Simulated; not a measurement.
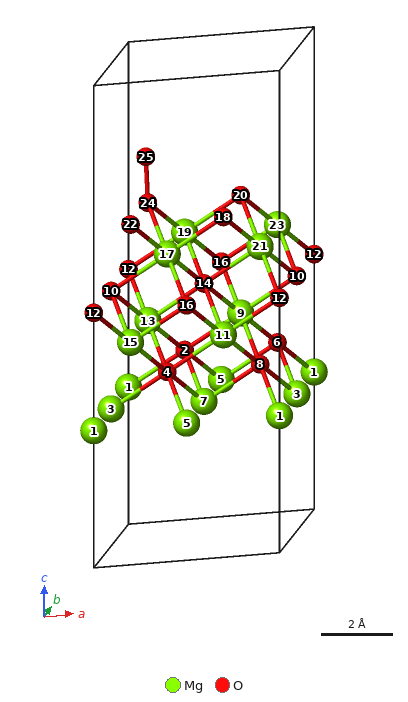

**Figure 1.** The starting structure (ball-and-stick view of the cell of the calculation, with the vacuum cut short, seen slightly off an axis; atoms are numbered from 1 in the order of the input). An atom can appear more than once, as a periodic image.

**Run report: Mg12O13, geometry relaxation (part 1 of 2)**

System: Mg12O13 (slab, 25 atoms in the cell).
Method: DFT PBE, scalar-relativistic, plane waves, PAW, PAW set soft_1, spin-polarised.

The structure derives from an entry of the Crystallography Open Database. The input holds or restrains some coordinates. It belongs to a series of runs on one base structure; here: start relaxed. Figures and captions count atoms from 1; the log counts them from 0 in places.

**What the program printed**
```
Engine: dft, x86_64-unknown-linux-gnu
Pseudopotentials: kind: paw
Pseudopotential: Mg, paw, valence charge 10, recommended cutoff 420 eV (normal), [file]
Pseudopotential: O, paw, valence charge 6, recommended cutoff 420 eV (normal), [file]
Functional definition: PBE
  parameter kappa = 0.804
  parameter beta = 0.06672455060314922
  exchange = pbe_x(kappa = kappa, mu = beta*pi^2/3)
  correlation = pbe_c(beta = beta)
Crystal: 25 atoms, lattice volume = 511.310 Å³
Basis set: ecut = 420 eV, 10023 PW (Γ), exchange–correlation on 80×80×256 points (8 copies of the dense FFT grid, shifted against one another)
Bands: 125, of which v1, the nominal top of the filled ones, is band 99 counted from 1 (98 counted from 0)
Symmetry: 1 space group operations
Space group: P1 (ITA 1), of the structure as read, at distance tolerance 8.0e-5 Å
Magnetic group: BNS 1.1 (UNI 1), of the structure as read, at distance tolerance 8.0e-5 Å
k-points: 4
Non-local potential: Mg, projectors of the file, l = 0: 3, l = 1: 2, l = 2: 1
Non-local potential: O, projectors of the file, l = 0: 2, l = 1: 2, l = 2: 1
PAW form: soft (Blöchl's): semilocal exchange-correlation on the pseudo side does not see the compensation charge
PAW one-centre angular grid: Mg, 110 points (default); XC on 64 Gauss nodes
PAW one-centre angular grid: O, 110 points (default); XC on 64 Gauss nodes
Initial density: superposition of atomic densities (neutral atoms: chi_scale 0, normalization atom)
Starting moments: Σ|m| = 1 μB on 1 of 25 sites
Initial wavefunctions: pseudopotential atomic-orbital guess
Functional: x = pbe(κ = 0.804, μ = 0.2195149727645171), c = pbe(β = 0.06672455060314922)
SCF iter   1: F=—  HF=-30499.704280 eV  |F-HF|=—  |Δ(HF+E_count)|=         —  Δρ=6.30e-2 (↑6.27e-2 ↓6.30e-2)  dr2=2.14e2  dr2_m=2.35e-1  M=0.500 μB ∫|m|=0.540 μB  β_m=0.30  ethr=3.10e-3  ⟨swp⟩=10.2  Hψ=5476  notcnv=0  defer=80
preconditioner: auto → Resta (q_TF=auto, 2.329 Å⁻¹)  ε∞=1.9  [insulator: Δε(μ)=1.239 eV  Ē_g=17.135 eV  σ=0.020 eV  W_gap=0.73  n_scr=96 (ndim 8)  ℏωp=16.5 eV  f_vac=0.508  D(μ)=18.68/eV (n_scr^D=134)  ε∞_Penn≈1.9  vacuum switching on, ρ_ref=2.1e-2 e/Å³]
spin=Collinear: Resta preconditioning applied to the charge; magnetization (m = ρ↑ − ρ↓) channel mixes plain (no charge-response kernel on spin).
SCF iter   2: F=—  HF=-30529.305648 eV  |F-HF|=—  |Δ(HF+E_count)|=    2.96e1  Δρ=9.97e-2 (↑9.97e-2 ↓9.67e-2)  dr2=2.11e3  dr2_m=3.97e-1  M=0.491 μB ∫|m|=0.717 μB  β_m=0.30  ethr=3.10e-3  ⟨swp⟩=7.5  Hψ=2912  notcnv=0  defer=143
preconditioner: auto → LDOS  [metal: Δε(μ)=0.046 eV  Ē_g=12.682 eV  σ=0.020 eV  W_gap=0.47  n_scr=96 (ndim 8)  ℏωp=15.9 eV  f_vac=0.517  D(μ)=23.00/eV (n_scr^D=214)]
spin=Collinear: LDOS preconditioning applied to the charge; magnetization (m = ρ↑ − ρ↓) channel mixes plain (no charge-response kernel on spin).
SCF iter   3: F=—  HF=-30477.585972 eV  |F-HF|=—  |Δ(HF+E_count)|=    5.17e1  Δρ=4.39e-2 (↑4.39e-2 ↓4.34e-2)  dr2=6.39e1  dr2_m=3.29e-2  M=0.500 μB ∫|m|=0.583 μB  β_m=0.30  ethr=3.10e-3  ⟨swp⟩=4.6  Hψ=1890  notcnv=0  defer=99
SCF iter   4: F=—  HF=-30471.564835 eV  |F-HF|=—  |Δ(HF+E_count)|=    6.02e0  Δρ=3.40e-2 (↑3.13e-2 ↓3.40e-2)  dr2=3.96e1  dr2_m=3.00e-2  M=0.500 μB ∫|m|=0.787 μB  β_m=1.00  ethr=3.10e-3  ⟨swp⟩=2.0  Hψ=1547  notcnv=0  defer=157
SCF iter   5: F=—  HF=-30470.784224 eV  |F-HF|=—  |Δ(HF+E_count)|=   7.81e-1  Δρ=2.78e-2 (↑2.26e-2 ↓2.78e-2)  dr2=1.30e1  dr2_m=1.52e-1  M=0.500 μB ∫|m|=0.528 μB  β_m=0.30  ethr=3.10e-3  ⟨swp⟩=2.8  Hψ=1527  notcnv=0  defer=157
SCF iter   6: F=—  HF=-30469.786571 eV  |F-HF|=—  |Δ(HF+E_count)|=   9.98e-1  Δρ=2.26e-2 (↑1.35e-2 ↓2.26e-2)  dr2=2.95e0  dr2_m=1.11e0  M=1.616 μB ∫|m|=1.949 μB  β_m=1.00  ethr=3.10e-3  ⟨swp⟩=2.8  Hψ=1320  notcnv=0  defer=144
SCF iter   7: F=—  HF=-30470.046521 eV  |F-HF|=—  |Δ(HF+E_count)|=   2.60e-1  Δρ=1.73e-2 (↑7.47e-3 ↓1.73e-2)  dr2=4.09e0  dr2_m=1.87e-1  M=1.231 μB ∫|m|=2.650 μB  β_m=1.00  ethr=1.49e-3  ⟨swp⟩=2.1  Hψ=1468  notcnv=0  defer=141
SCF iter   8: F=—  HF=-30469.965770 eV  |F-HF|=—  |Δ(HF+E_count)|=   8.08e-2  Δρ=1.15e-2 (↑8.38e-3 ↓1.15e-2)  dr2=2.53e0  dr2_m=8.13e-2  M=0.876 μB ∫|m|=3.005 μB  β_m=0.30  ethr=1.49e-3  ⟨swp⟩=2.0  Hψ=1211  notcnv=0  defer=141
Mixer restart at iter 8: flushing history
spin-set hold released at iteration 8 (site moments contracting): the magnetisation degrees of freedom join the quasi-Newton model from the next iteration; the mixer history was flushed
SCF iter   9: F=—  HF=-30469.895738 eV  |F-HF|=—  |Δ(HF+E_count)|=   7.00e-2  Δρ=1.02e-2 (↑7.00e-3 ↓1.02e-2)  dr2=1.36e0  dr2_m=1.41e-1  M=0.582 μB ∫|m|=3.186 μB  β_m=0.42  ethr=1.28e-3  ⟨swp⟩=2.0  Hψ=1112  notcnv=0  defer=141
SCF iter  10: F=—  HF=-30469.965985 eV  |F-HF|=—  |Δ(HF+E_count)|=   7.02e-2  Δρ=2.10e-2 (↑3.68e-3 ↓2.10e-2)  dr2=2.78e0  dr2_m=6.74e-1  M=0.450 μB ∫|m|=1.789 μB  β_m=0.51  ethr=6.88e-4  ⟨swp⟩=2.5  Hψ=1350  notcnv=0  defer=147
SCF iter  11: F=—  HF=-30469.936017 eV  |F-HF|=—  |Δ(HF+E_count)|=   3.00e-2  Δρ=3.07e-3 (↑2.40e-3 ↓3.07e-3)  dr2=5.68e-2  dr2_m=2.50e-2  M=0.500 μB ∫|m|=2.824 μB  β_m=0.58  ethr=6.88e-4  ⟨swp⟩=2.4  Hψ=1286  notcnv=0  defer=139
SCF iter  12: F=—  HF=-30469.955180 eV  |F-HF|=—  |Δ(HF+E_count)|=   1.92e-2  Δρ=2.61e-3 (↑7.75e-4 ↓2.61e-3)  dr2=4.37e-2  dr2_m=1.18e-2  M=0.500 μB ∫|m|=2.593 μB  β_m=0.65  ethr=2.87e-5  ⟨swp⟩=2.8  Hψ=1365  notcnv=0  defer=142
SCF iter  13: F=—  HF=-30469.955536 eV  |F-HF|=—  |Δ(HF+E_count)|=   3.56e-4  Δρ=7.82e-4 (↑4.65e-4 ↓7.82e-4)  dr2=1.78e-3  dr2_m=1.70e-3  M=0.500 μB ∫|m|=2.708 μB  β_m=0.82  ethr=2.21e-5  ⟨swp⟩=2.1  Hψ=986  notcnv=0  defer=142
SCF iter  14: F=—  HF=-30469.956371 eV  |F-HF|=—  |Δ(HF+E_count)|=   8.36e-4  Δρ=1.02e-3 (↑2.92e-4 ↓1.02e-3)  dr2=6.64e-3  dr2_m=1.63e-3  M=0.500 μB ∫|m|=2.759 μB  β_m=0.82  ethr=9.00e-7  ⟨swp⟩=2.6  Hψ=1556  notcnv=0  defer=138
SCF iter  15: F=—  HF=-30469.956502 eV  |F-HF|=—  |Δ(HF+E_count)|=   1.31e-4  Δρ=8.69e-4 (↑1.85e-4 ↓8.69e-4)  dr2=5.55e-3  dr2_m=1.00e-3  M=0.500 μB ∫|m|=2.760 μB  β_m=0.71  ethr=9.00e-7  ⟨swp⟩=2.0  Hψ=1080  notcnv=0  defer=138
SCF iter  16: F=—  HF=-30469.956463 eV  |F-HF|=—  |Δ(HF+E_count)|=   3.90e-5  Δρ=6.79e-4 (↑7.66e-5 ↓6.79e-4)  dr2=3.70e-3  dr2_m=5.76e-4  M=0.500 μB ∫|m|=2.755 μB  β_m=0.86  ethr=9.00e-7  ⟨swp⟩=1.6  Hψ=887  notcnv=0  defer=138
SCF iter  17: F=—  HF=-30469.956334 eV  |F-HF|=—  |Δ(HF+E_count)|=   1.29e-4  Δρ=2.37e-4 (↑2.90e-5 ↓2.37e-4)  dr2=5.99e-4  dr2_m=6.53e-5  M=0.500 μB ∫|m|=2.735 μB  β_m=0.93  ethr=9.00e-7  ⟨swp⟩=1.1  Hψ=865  notcnv=0  defer=138
SCF iter  18: F=—  HF=-30469.956288 eV  |F-HF|=—  |Δ(HF+E_count)|=   4.64e-5  Δρ=1.23e-4 (↑4.00e-5 ↓1.23e-4)  dr2=1.69e-4  dr2_m=1.52e-5  M=0.500 μB ∫|m|=2.719 μB  β_m=0.79  ethr=3.03e-7  ⟨swp⟩=2.0  Hψ=1107  notcnv=0  defer=138
SCF iter  19: F=-30469.956248 eV  HF=-30469.956276 eV  |F-HF|=2.86e-5  |Δ(HF+E_count)|=   1.17e-5  Δρ=4.88e-5 (↑2.22e-5 ↓4.88e-5)  dr2=3.55e-5  dr2_m=2.97e-6  M=0.500 μB ∫|m|=2.723 μB  ethr=5.05e-8  ⟨swp⟩=3.0  Hψ=3021  notcnv=0
SCF 1 converged in 19 iterations: F = -30469.956248 eV  dr2 = 3.55e-5
  greatest PAW one-centre occupation: 1.000 electrons in one spin orbital (limit 2), on the Mg atom at site 22 (counted from 0), in its partial waves of l = 1
relax step   1: F+E_penalty+E_count = -30469.95624759 eV  Δ(F+E_penalty+E_count) = +0.000e0 eV  max|allowed force component| = 4.541e0 eV/Å  Δτ_max = 0.0000 Å  (19 SCF iters, dr2 threshold 1.00e-4 eV, accepted)
Initial density: handed on by an earlier stage of this run
Starting moments: Σ|m| = 1 μB on 1 of 25 sites; this step starts from the density that it was given
Initial wavefunctions: those handed on with the density
iter 1 solved again at ethr=9.41e-4 eV; its pass at ethr=3.10e-3 eV (dr2=1.86e0 eV) is discarded
SCF iter   1: F=—  HF=-30471.701283 eV  |F-HF|=—  |Δ(HF+E_count)|=         —  Δρ=1.90e-2 (↑1.90e-2 ↓1.54e-2)  dr2=1.87e0  dr2_m=6.19e-1  M=0.501 μB ∫|m|=3.228 μB  β_m=0.30  ethr=9.41e-4  ⟨swp⟩=1.5  Hψ=4465  notcnv=0  defer=109
preconditioner: auto → Resta (q_TF=auto, 2.329 Å⁻¹)  ε∞=2.4  [insulator: Δε(μ)=0.266 eV  Ē_g=13.714 eV  σ=0.020 eV  W_gap=1.00  n_scr=96 (ndim 8)  ℏωp=16.4 eV  f_vac=0.499  D(μ)=0.05/eV (n_scr^D=0)  ε∞_Penn≈2.4  vacuum switching on, ρ_ref=1.4e-2 e/Å³]
[...]
spin=Collinear: Resta preconditioning applied to the charge; magnetization (m = ρ↑ − ρ↓) channel mixes plain (no charge-response kernel on spin).
  greatest PAW one-centre occupation: 1.000 electrons in one spin orbital (limit 2), on the Mg atom at site 18 (counted from 0), in its partial waves of l = 1
relax step   2: F+E_penalty+E_count = -30471.74283109 eV  Δ(F+E_penalty+E_count) = -1.787e0 eV  max|allowed force component| = 3.355e0 eV/Å  Δτ_max = 0.1950 Å  (12 SCF iters, dr2 threshold 1.00e-4 eV, accepted)
preconditioner: auto → Resta (q_TF=auto, 2.329 Å⁻¹)  ε∞=2.4  [insulator: Δε(μ)=0.352 eV  Ē_g=13.870 eV  σ=0.020 eV  W_gap=1.00  n_scr=96 (ndim 8)  ℏωp=16.4 eV  f_vac=0.493  D(μ)=0.01/eV (n_scr^D=0)  ε∞_Penn≈2.4  vacuum switching on, ρ_ref=1.4e-2 e/Å³]
spin=Collinear: Resta preconditioning applied to the charge; magnetization (m = ρ↑ − ρ↓) channel mixes plain (no charge-response kernel on spin).
relax step   3: F+E_penalty+E_count = -30472.66813739 eV  Δ(F+E_penalty+E_count) = -9.253e-1 eV  max|allowed force component| = 7.146e-1 eV/Å  Δτ_max = 0.1948 Å  (15 SCF iters, dr2 threshold 1.00e-4 eV, accepted)
preconditioner: auto → Resta (q_TF=auto, 2.329 Å⁻¹)  ε∞=2.4  [insulator: Δε(μ)=0.101 eV  Ē_g=13.901 eV  σ=0.020 eV  W_gap=0.77  n_scr=96 (ndim 8)  ℏωp=16.4 eV  f_vac=0.487  D(μ)=4.60/eV (n_scr^D=6)  ε∞_Penn≈2.4  vacuum switching on, ρ_ref=1.4e-2 e/Å³]
spin=Collinear: Resta preconditioning applied to the charge; magnetization (m = ρ↑ − ρ↓) channel mixes plain (no charge-response kernel on spin).
relax step   4: F+E_penalty+E_count = -30472.94262950 eV  Δ(F+E_penalty+E_count) = -2.745e-1 eV  max|allowed force component| = 7.147e-1 eV/Å  Δτ_max = 0.1963 Å  (14 SCF iters, dr2 threshold 3.19e-5 eV, accepted)
preconditioner: auto → Resta (q_TF=auto, 2.329 Å⁻¹)  ε∞=2.4  [insulator: Δε(μ)=0.065 eV  Ē_g=13.828 eV  σ=0.020 eV  W_gap=0.53  n_scr=96 (ndim 8)  ℏωp=16.4 eV  f_vac=0.484  D(μ)=8.07/eV (n_scr^D=52)  ε∞_Penn≈2.4  vacuum switching on, ρ_ref=1.4e-2 e/Å³]
spin=Collinear: Resta preconditioning applied to the charge; magnetization (m = ρ↑ − ρ↓) channel mixes plain (no charge-response kernel on spin).
relax step   5: F+E_penalty+E_count = -30473.03572488 eV  Δ(F+E_penalty+E_count) = -9.310e-2 eV  max|allowed force component| = 1.377e-1 eV/Å  Δτ_max = 0.2000 Å  (13 SCF iters, dr2 threshold 3.19e-5 eV, accepted)
preconditioner: auto → Resta (q_TF=auto, 2.329 Å⁻¹)  ε∞=2.4  [insulator: Δε(μ)=0.082 eV  Ē_g=13.774 eV  σ=0.020 eV  W_gap=0.67  n_scr=96 (ndim 8)  ℏωp=16.4 eV  f_vac=0.482  D(μ)=6.07/eV (n_scr^D=38)  ε∞_Penn≈2.4  vacuum switching on, ρ_ref=1.4e-2 e/Å³]
spin=Collinear: Resta preconditioning applied to the charge; magnetization (m = ρ↑ − ρ↓) channel mixes plain (no charge-response kernel on spin).
relax step   6: F+E_penalty+E_count = -30473.04774237 eV  Δ(F+E_penalty+E_count) = -1.202e-2 eV  max|allowed force component| = 4.288e-2 eV/Å  Δτ_max = 0.0740 Å  (15 SCF iters, accepted)
```

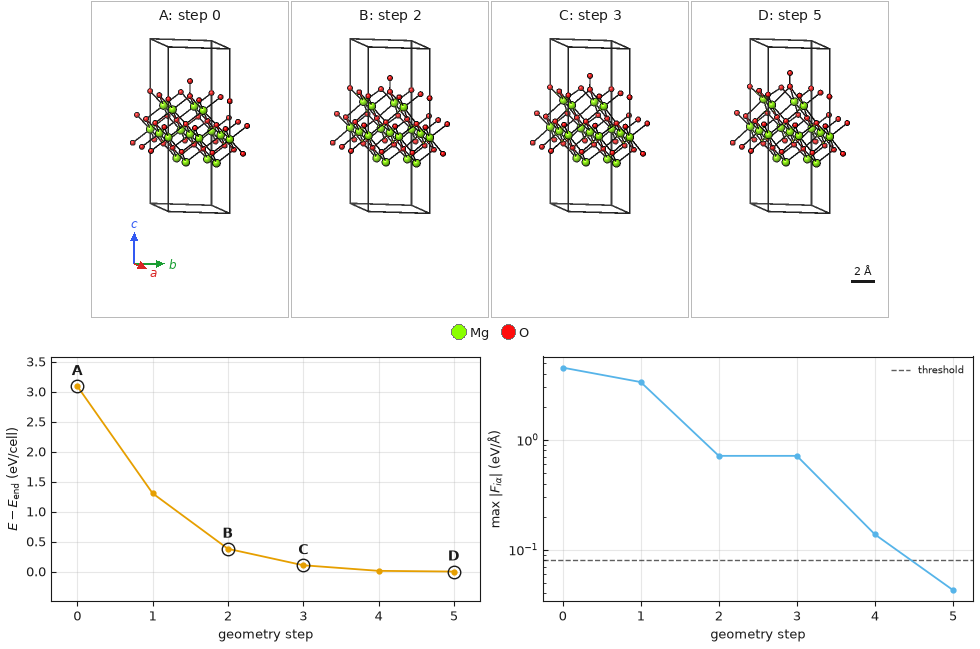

**Figure 2.** Frames of the restrained relaxation (ball-and-stick view of the cell of the calculation, with the vacuum cut short (origin shifted), with bonded neighbours outside it, seen slightly off an axis) above the curves, on which the letters mark them (the first geometry is step 0 here and step 1 in the log).

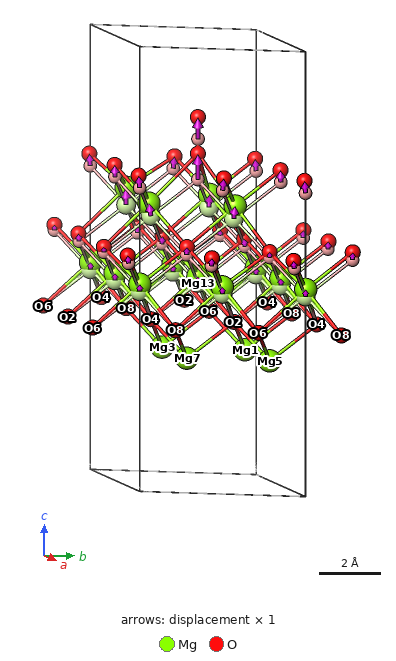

**Figure 3.** Start (faint) and end (solid) with the displacements as pink arrows, at true length (ball-and-stick view of the cell of the calculation, with the vacuum cut short (origin shifted), with bonded neighbours outside it, seen slightly off an axis). After 5 geometry steps the energy has fallen by 3.091 eV per cell of the calculation. Largest force component left free by the constraints: 4.5 eV/Å at the start, 0.043 eV/Å at the end. O24 moves most: 0.86 Å. By element the largest moves are O 0.86 Å, Mg 0.58 Å. The cell stays as it was. Distances before and after: Mg19–O24 1.985 → 2.310 Å, Mg17–O24 1.985 → 2.310 Å, O10–Mg21 1.985 → 2.210 Å, O2–Mg15 1.985 → 2.133 Å. Among the angles that change: O10–Mg21–O18 180.0° → 168.3°, Mg17–O24–Mg19 90.0° → 78.4°, Mg23–O24–O25 122.8° → 132.7°. (Atoms are counted from 1 in the order of the input.)

```
Magnetization: 0.5373 μB (99.2687 up, 98.7313 down)
Absolute magnetization: 3.3568 μB (∫|ρ↑−ρ↓|, with the PAW one-centre terms)
Spin contamination: 1.4246 ħ² per cell (⟨S²⟩ above its minimum at these occupations)
Per-site moments (μB) at R_I (Å): [(-0.0004354209107932398, 0.8188126150946591), (-0.0014496386819741608, 0.818812615094659), (-0.00043538878093822764, 0.818812615094659), (-0.0014489259100161432, 0.8188126150946591), (-0.00048394544813478184, 0.8188126150946591), (-0.0014449786827353715, 0.818812615094659), (-0.0004359986041040738, 0.818812615094659), (-0.0005930367183564354, 0.8188126150946591), (4.8913285699946344e-5, 0.8088882440563491), (0.0003023563245821918, 0.8200069939270817), (4.8885163140305996e-5, 0.8088866912716679), (0.00030160219057619473, 0.8199948853193908), (0.00013794434574898931, 0.8199497943552356), (0.0002589529012742574, 0.8199497943552356), (4.9157641661751175e-5, 0.8088714825730469), (-0.0002563903523352346, 0.8088714825730469), (0.0006020636722186327, 0.7950307269654959), (-0.3892272092337355, 0.7943547556116813), (0.0005991088753475738, 0.7950186714935996), (-0.38922348668666584, 0.7943288196427317), (-0.007235304423833215, 0.7943015402681081), (-0.3892600599368241, 0.7943015402681081), (0.0006478436293814078, 0.7950452952398941), (0.4472131893119064, 0.502299973428132), (0.6117951671255993, 0.502299973428132)]
Free energy (F): -30473.047742 eV
Harris-Foulkes:  -30473.047742 eV  (|F-HF|=4.79e-8)
Internal energy: -30473.038327 eV  (E = F + TS)
E sigma→0 (E₀):  -30473.043035 eV
Entropy (-TS):   -0.009415 eV (-0.377 meV/atom)
Fermi energy:    0.872303 eV
--- Per-component energies (eV) ---
  E_band       = -5284.154292
  E_kinetic    = 3090.054616
  E_local      = -156203.755931  (includes V_loc(G=0)·N_el)
  E_nonlocal   = 3022.790279
  E_hartree    = 73748.029109
  E_xc         = -1272.854031
  E_vxc        = -1629.921720  (∫ρ·V_xc dr)
  E_paw        = -5716.230224  (= ΣΔE_a)
  E_vpaw       = -1059.382554  (= ΣTr[D̂ρ^β])
  E_aug_tail   = 0.008269  (compensation charges beyond the density's cutoff)
[...]
  E_ewald      = 52858.919587
  E_smearing   = -0.009415  (= −TS)
  E_closure    = -0.000000  (closes the sum)
  Σ components = -30473.047742   (vs F -30473.047742, Δ=0.00e0)
--- Forces (eV/Å), atoms counted from 1 ---
  atom   1  Mg     0.00027726    -0.01275079    -0.74174608
  atom   2  O     -0.03963695    -0.02227976     0.65646311
  atom   3  Mg     0.01111422     0.00615851    -0.74176231
  atom   4  O     -0.00066824     0.04547597     0.65643658
  atom   5  Mg    -0.00027310     0.00009498    -0.66856580
  atom   6  O      0.03922517    -0.02281534     0.65621607
  atom   7  Mg    -0.01117469     0.00651246    -0.74183146
  atom   8  O      0.00040075    -0.00010768     0.94395184
  atom   9  Mg     0.00053902    -0.00189448    -0.03941697
  atom  10  O     -0.02361722    -0.01357775     0.03292797
  atom  11  Mg     0.00172045     0.00046574    -0.03864083
  atom  12  O     -0.00021373     0.02703362     0.03304737
  atom  13  Mg    -0.00008496     0.00007916     0.01171645
  atom  14  O      0.02228663    -0.01304178     0.03363452
  atom  15  Mg    -0.00246556     0.00149973    -0.04288302
  atom  16  O     -0.00205384     0.00078805    -0.01310965
  atom  17  Mg     0.00217827    -0.02529324     0.02752824
  atom  18  O      0.01347383     0.00749193    -0.02576586
  atom  19  Mg     0.02185983     0.01116766     0.02883574
  atom  20  O      0.00035067    -0.01544208    -0.02461528
  atom  21  Mg    -0.00154911     0.00005692    -0.03039840
  atom  22  O     -0.01280392     0.00753788    -0.02524708
  atom  23  Mg    -0.02256719     0.01409292     0.02135860
  atom  24  O      0.00092783     0.00006791     0.01880577
  atom  25  O      0.00275528    -0.00132100     0.01298871
  max |Σ_I F_I| component: 7.18e-5 eV/Å
```

Timing: the PBE relaxation behind this (25 atoms in its input) took 49 s on 4 threads of AMD EPYC 7B13 (Zen 3), with a peak memory of 1.4 GiB. Command: `dft run input.yaml --threads 4 --pin off --max-ram 10240MiB --backend cpu --events-out ev --progress --plain --runs-dir out`. The host was shared, and the program was a development build.
